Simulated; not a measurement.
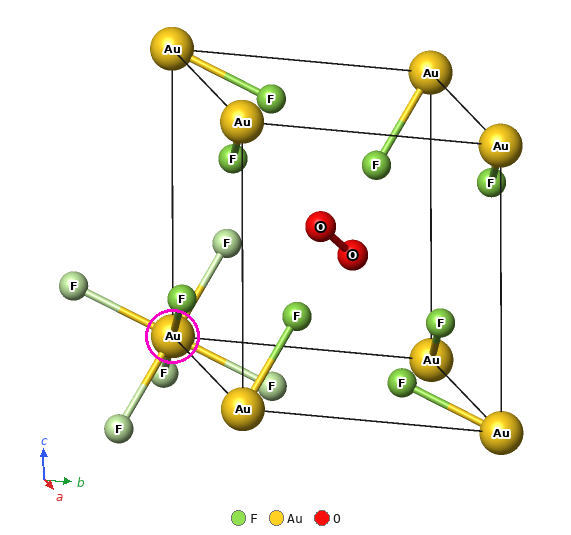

Ball-and-stick drawing of the structure, looking slightly off an axis. The parallelepiped is the conventional unit cell. The neighbours of the ringed atom that lie outside the box are added in fainter colours.

Unit-cell dimensions: a = 5.023 Å, b = 5.048 Å, c = 5.093 Å, α = 101.33°, β = 90.69°, γ = 102.07°.

### Which compound is drawn?

AuO2F6. The cell holds 1 Au, 2 O, 6 F, counting shared atoms by their share.

### Describe the circled atom and its bonds.

It is the only gold atom in the cell, bonded to six F in an octahedral arrangement at about 1.9 Å.

### State the space group and its number.

P-1 (No. 2), with F on 2i, F on 2i, Au on 1a, O on 2i and F on 2i.

### What lies around F?

One Au at about 1.9 Å.

### In how many dimensions do the bonds extend?

The bonds build separate AuF6 and O2 groups.

The picture shows a structure as deposited in the Crystallography Open Database, scaled to 103.5 % of the listed volume; the geometry isn't optimised. The program was used for an electronic-structure calculation on it.

At this level of theory the cell isn't at rest (compressed, at 6 GPa and force components up to 2.2 eV/Å), so its distances can differ from those at equilibrium, the more so the softer the solid.

Timing: the run behind this (9 atoms in its input) took 11 s on 2 threads (processor not recorded). Command: `dft run input.yaml --threads 2 --pin off --max-ram 2560MiB --backend cpu --events-out ev --progress --plain --runs-dir out`. The program was a development build.
